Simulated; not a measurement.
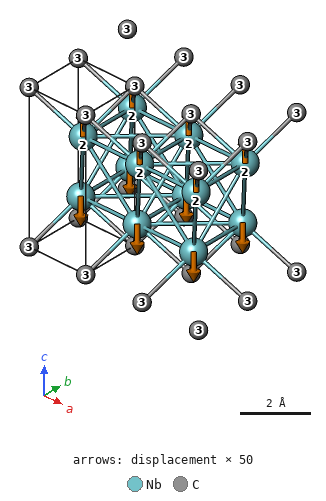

A relaxation of solid Nb2C (a generated structure, set up in P-3m1) (coarse preliminary run). The starting structure is drawn; orange arrows show the displacements (the part carried along by the change of the cell is left out), magnified 50 times.

Style: ball-and-stick. Shown: the cell of the calculation, repeated 3 × 2 × 1 with one cell outlined, slightly off an axis.

Case: Ta → Nb on all its sites, cell and atoms relaxed.

Method: DFT PBE, scalar-relativistic, plane waves, PAW.

The input:
```yaml
crystal:
  lattice:
    - [3.0604269435, 0.0, 0.0]
    - [-1.5302134718, 2.6504074795, 0.0]
    - [0.0, 0.0, 4.8643597234]
  atoms:
    - { symbol: Nb, position: [0.3333333333, 0.6666666667, 0.2528875996] }
    - { symbol: Nb, position: [0.6666666667, 0.3333333333, 0.7471124004] }
    - { symbol: C, position: [0.0, 0.0, 0.0] }
basis:
  ecutwfc: 420
kpoints:
  mp_grid: { grid: [9, 9, 4] }
hamiltonian:
  xc: pbe
scf:
  occupations: { method: gaussian, width: 0.1 }
output:
  forces: true
  stress: true
  eigenvalues: true
relax:
  adjacent_minimum: "off"
  f_tol: 0.05
  max_steps: 60
  cell: { stress_tol: 0.5 }
```

Launched with:
```bash
dft run input.yaml --threads 1 --pin off --max-ram 1331MiB --backend cpu --events-out ev --progress --plain --runs-dir out
```

Q: Which element moves most?

A: Niobium: up to 0.019 Å, against 0.000 Å for carbon.

Q: Describe the change and its energy.

A: After 4 accepted moves (5 points after the start) the energy has fallen by 57.6 meV per atom. Largest force component: 0.21 eV/Å at the start, 0.011 eV/Å at the end. The pressure goes from 19.49 to 0.03 GPa. The SCF was repeated once at an unchanged geometry on a basis and grid sized afresh for the cell, which shifted the energy by 1.3 meV per atom at most. The largest moves relative to the cell, 0.019 Å, are those of Nb1 and Nb2. Nb2 goes along +c. C stays in place. Cell: a = b 3.060 → 3.137 Å (+2.5 %), c 4.864 → 4.990 Å (+2.6 %). Volume +7.8 %. Near-neighbour distances that change, for instance: Nb1–Nb2 2.984 → 3.091 Å, Nb1–Nb1 3.060 → 3.137 Å, Nb1–Nb2 (another image) 3.029 → 3.076 Å, Nb1–C3 2.153 → 2.197 Å. The space group stays P-3m1 (No. 164). The run took roughly 5 core-seconds on a shared host.
